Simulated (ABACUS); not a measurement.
**A series of single points on HgI$_{2}$**

System: HgI$_{2}$ (6 atoms in the cell).
Method: Kohn-Sham DFT of a periodic cell, LDA, PseudoDojo NC SR 0.4.1 LDA standard, no spin polarisation (ABACUS 3.10.1).

The 7 runs differ only in the geometry, by an even scaling of the cell at fixed fractional positions. The structure derives from an entry of the Crystallography Open Database.

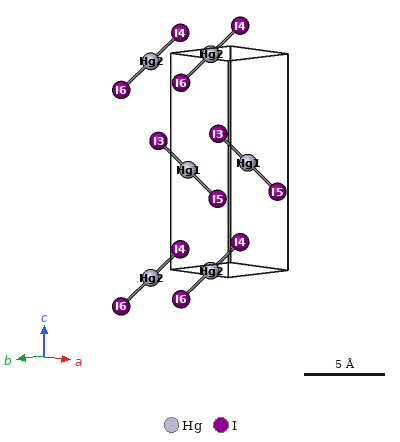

Figure 1. The structure of run 4 (ball-and-stick view of the cell of the calculation, repeated 1 × 2 × 1, seen at an oblique angle; atoms are numbered from 1 in the order of the input). An atom can appear more than once, as a periodic image.

### Input file of run 4
```python
"""ABACUS run from a structure file: ASE reads it, the script writes STRU, KPT and INPUT."""
import re
import subprocess
import spglib
from ase import Atoms
from ase.io import read
from ase.units import Bohr

atoms = read("HgI2.cif")
cell, frac, numbers = spglib.standardize_cell((atoms.cell[:], atoms.get_scaled_positions(), atoms.numbers), to_primitive=True, symprec=1e-4)
atoms = Atoms(numbers=numbers, cell=cell, scaled_positions=frac, pbc=True)  # the primitive cell
atoms = atoms[(-atoms.numbers).argsort(kind="stable")]  # ABACUS lists atoms element by element
pseudo = {'Hg': 'Hg.upf', 'I': 'I.upf'}
orbital = {}
magmoms = None
kmesh = [6, 6, 2]
params = {
    'suffix': 'HgI2',
    'calculation': 'scf',
    'basis_type': 'pw',
    'pseudo_dir': './',
    'symmetry': 1,
    'dft_functional': 'pz',
    'ecutwfc': 71,
    'pseudo_rcut': 7,
    'nspin': 1,
    'nbands': 41,
    'ks_solver': 'dav',
    'smearing_method': 'fd',
    'smearing_sigma': 0.00367493,
    'scf_thr': 1e-08,
    'scf_nmax': 100,
    'mixing_type': 'broyden',
    'mixing_beta': 0.7,
    'cal_force': 1,
    'cal_stress': 1,
    'kpar': 4,
}

symbols = atoms.get_chemical_symbols()
elements = list(dict.fromkeys(symbols))
lines = ["ATOMIC_SPECIES"] + [f"{e} {atoms.get_masses()[symbols.index(e)]:.4f} {pseudo[e]}" for e in elements]
if orbital:
    lines += ["", "NUMERICAL_ORBITAL"] + [orbital[e] for e in elements]
lines += ["", "LATTICE_CONSTANT", f"{1 / Bohr:.10f}", "", "LATTICE_VECTORS"]
lines += [" ".join(f"{x:.10f}" for x in v) for v in atoms.cell]
lines += ["", "ATOMIC_POSITIONS", "Direct"]
for e in elements:
    lines += ["", e, "0.0", str(symbols.count(e))]
    for i, p in enumerate(atoms.get_scaled_positions(wrap=False)):
        if symbols[i] == e:
            mag = "" if magmoms is None else " mag " + " ".join(str(x) for x in (magmoms[i] if isinstance(magmoms[i], list) else [magmoms[i]]))
            lines.append(" ".join(f"{x:.10f}" for x in p) + " 1 1 1" + mag)
open("STRU", "w").write("\n".join(lines) + "\n")
open("KPT", "w").write("K_POINTS\n0\nGamma\n%d %d %d 0 0 0\n" % tuple(kmesh))
open("INPUT", "w").write("INPUT_PARAMETERS\n" + "".join(f"{k:<20s}{v}\n" for k, v in params.items()))

done = subprocess.run(['mpirun', '-np', '4', 'abacus'])
if done.returncode:
    raise SystemExit(done.returncode)
log = open("OUT.HgI2/running_scf.log").read()
print("final energy (eV):", re.findall(r"FINAL_ETOT_IS (\S+)", log))
```

### File HgI2.cif of run 4
```
data_HgI2
_cell_length_a 4.73360000
_cell_length_b 7.40830000
_cell_length_c 13.94300000
_cell_angle_alpha 90.00000000
_cell_angle_beta 90.00000000
_cell_angle_gamma 90.00000000
_space_group_name_H-M_alt 'Cmc2_1'
_space_group_name_Hall 'C 2c -2'
_space_group_IT_number 36
loop_
_space_group_symop_operation_xyz
'x,y,z'
'-x,-y,z+1/2'
'-x,y,z'
'x,-y,z+1/2'
'x+1/2,y+1/2,z'
'-x+1/2,-y+1/2,z+1/2'
'-x+1/2,y+1/2,z'
'x+1/2,-y+1/2,z+1/2'
loop_
_atom_site_label
_atom_site_type_symbol
_atom_site_symmetry_multiplicity
_atom_site_Wyckoff_symbol
_atom_site_fract_x
_atom_site_fract_y
_atom_site_fract_z
_atom_site_occupancy
Hg1 Hg 4 a 0.5000000000 0.8414000000 0.4961000000 1
I1 I 4 a 0.5000000000 0.0931000000 0.6289000000 1
I2 I 4 a 0.5000000000 0.5894000000 0.3632000000 1
```

### File INPUT of run 4
```
INPUT_PARAMETERS
suffix              HgI2
calculation         scf
basis_type          pw
pseudo_dir          ./
symmetry            1
dft_functional      pz
ecutwfc             71
pseudo_rcut         7
nspin               1
nbands              41
ks_solver           dav
smearing_method     fd
smearing_sigma      0.00367493
scf_thr             1e-08
scf_nmax            100
mixing_type         broyden
mixing_beta         0.7
cal_force           1
cal_stress          1
kpar                4
```

### File STRU of run 4
```
ATOMIC_SPECIES
Hg 200.5920 Hg.upf
I 126.9045 I.upf

LATTICE_CONSTANT
1.8897261258

LATTICE_VECTORS
2.3668000000 -3.7041500000 0.0000000000
2.3668000000 3.7041500000 0.0000000000
0.0000000000 0.0000000000 13.9430000000

ATOMIC_POSITIONS
Direct

Hg
0.0
2
0.6586000000 0.3414000000 0.4961000000 1 1 1
0.3414000000 0.6586000000 0.9961000000 1 1 1

I
0.0
4
0.4069000000 0.5931000000 0.6289000000 1 1 1
0.5931000000 0.4069000000 0.1289000000 1 1 1
0.9106000000 0.0894000000 0.3632000000 1 1 1
0.0894000000 0.9106000000 0.8632000000 1 1 1
```

### File KPT of run 4
```
K_POINTS
0
Gamma
6 6 2 0 0 0
```

Command:
```bash
OMP_NUM_THREADS=1 python run_abacus.py > log
```

Run 2 has the same physical settings and fractional positions; its lattice vectors (Å) are:
```
   2.334812   -3.654088    0.000000
   2.334812    3.654088    0.000000
   0.000000    0.000000   13.754558
```

### Results, with one run withheld

```tsv
run	volume per atom (Å³)	free energy per atom, from the lowest run given (meV)	pressure (GPa)	gap on the mesh (eV)
1	38.301	0.00	0.49	1.92
2	39.116	?	?	?
3	39.931	2.03	−0.86	1.90
4	40.746	7.74	−1.41	1.88
5	41.561	16.10	−1.89	1.86
6	42.376	26.75	−2.31	1.85
7	43.191	39.41	−2.68	1.83
```

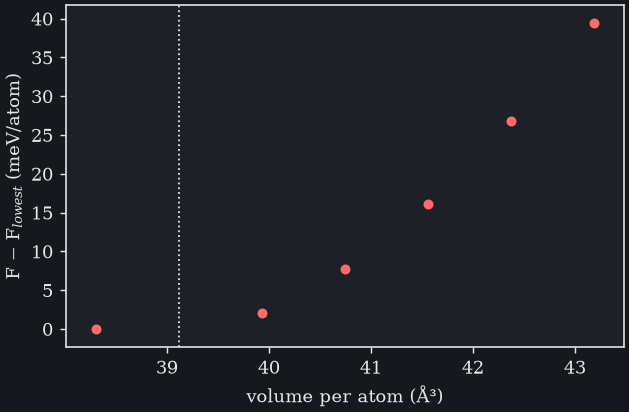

Figure 2. Free energy per atom of the runs given; the dotted line marks run 2.

What should run 2 give?

A cubic polynomial in V^(−2/3) (the Birch–Murnaghan form), fitted to the 6 runs given, misses them by at most 0.01 meV per atom. With x = V^(−2/3) − 0.08415 Å⁻², it reads F = 9.7525 − 6978.2 x + 1.1201e+06 x² + 8.6408e+06 x³ (meV per atom). At run 2 it gives −0.70 meV per atom, and the run itself gives −0.70. The slope of the fit gives a pressure −dF/dV of −0.21 GPa there, and the run prints −0.23 GPa. The fit has its minimum at 38.862 Å³ per atom, where V d²F/dV² gives 33.4 GPa. Cell shape and fractional positions are held, so this is the stiffness under even scaling; the relaxed bulk modulus wasn't computed and can be far lower in a crystal of layers, chains or molecules like this one. The gap on the mesh goes, without turning, from 1.92 eV in run 1 to 1.83 eV in run 7; run 2 has 1.91 eV. These are gaps of this functional on this mesh, which can miss the band edges; they aren't the measured gap.

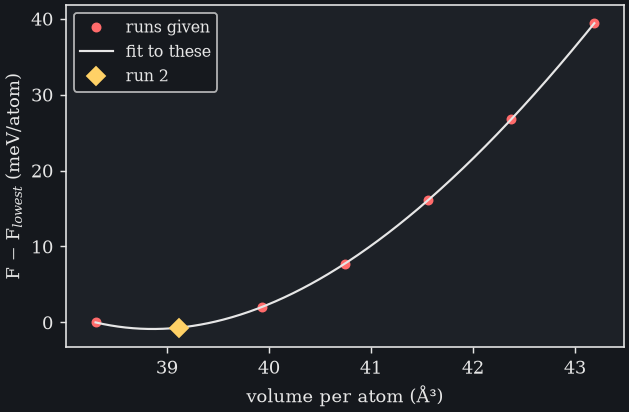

Figure 3. The fit and the withheld run.

### Some lines of the output (run 2)
```
[...]
                             Volume (A^3) = 234.697
 E_Fermi        0.3758211251         5.1133087295
 E_Fermi        0.3640861628         4.9536463771
 E_Fermi        0.3633610178         4.9437802735
 E_Fermi        0.3621026700         4.9266595726
 E_Fermi        0.3620211444         4.9255503609
 E_Fermi        0.3619499878         4.9245822252
 E_Fermi        0.3619388317         4.9244304386
 E_KS(sigma->0) -771.0585870747      -10490.7902760453
 E_Fermi        0.3619327227         4.9243473215
 final etot is -10490.790276 eV
 EFERMI = 4.9243473215 eV
 TOTAL-PRESSURE: -2.272964 KBAR
 !FINAL_ETOT_IS -10490.7902760456927354 eV
```

Notes: Spin–orbit coupling is left out, which matters for Hg.

Timing: 7 timed runs behind this (LDA equation of state; inputs of 6 atoms) needed 4.7 to 4.9 min of wall time each (median 4.9 min), on 4 MPI ranks of Intel Xeon at 2.5 GHz (Skylake/Cascade Lake). The hosts were shared with other jobs.
